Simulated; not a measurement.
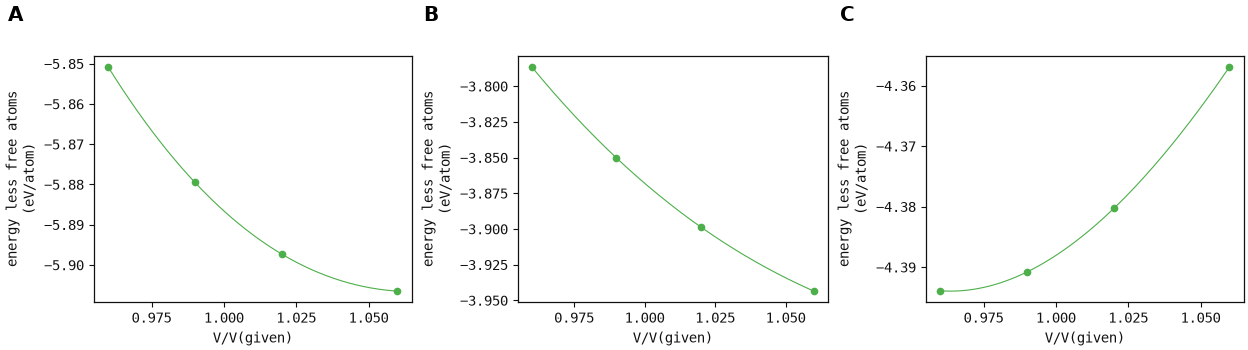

Each panel shows the energy less free atoms against V/V(given) for one of these solids: BaSn₂, P-3m1 (No. 164), 34.6 Å³/atom; InSb, Pmmn (No. 59), 23.4 Å³/atom; NaTiS₂, R-3m (No. 166), 17.9 Å³/atom.

Calculation: periodic Kohn-Sham DFT of a crystal at fixed atoms, scaled to the stated factor times the given cell; pressure positive in compression, energy less spherical unpolarised free atoms. Level: LDA.

> Match the panels to the solids.

A is NaTiS₂ (energy less free atoms from −5.9065 eV/atom to −5.8508 eV/atom); B is InSb (energy less free atoms from −3.9435 eV/atom to −3.7865 eV/atom); C is BaSn₂ (energy less free atoms from −4.3939 eV/atom to −4.3569 eV/atom).

For BaSn₂, limits of the calculation: no spin-orbit coupling on heavy atoms; the atomic fractions, and in a volume scan the shape, are frozen while scaling, which makes layered, chain and framework solids too stiff.

For InSb, limits of the calculation: no spin-orbit coupling on heavy atoms; the volumes run don't bracket the minimum of the energy, so any equilibrium value is extrapolated; the atomic fractions, and in a volume scan the shape, are frozen while scaling, which makes layered, chain and framework solids too stiff.

For NaTiS₂, limits of the calculation: the volumes run don't bracket the minimum of the energy, so any equilibrium value is extrapolated; the atomic fractions, and in a volume scan the shape, are frozen while scaling, which makes layered, chain and framework solids too stiff.

Timing: 12 timed runs behind this (inputs of 3 to 4 atoms) took 60 s to 2.7 min of wall time each (median 1.9 min), on one thread of Arm Neoverse V1 or Arm Neoverse V2. Launch command of the longest: `dft run input.yaml --threads 1 --pin off --max-ram 6144MiB --backend cpu --events-out ev --progress --plain --runs-dir out`. The hosts were shared, and the program was a development build.
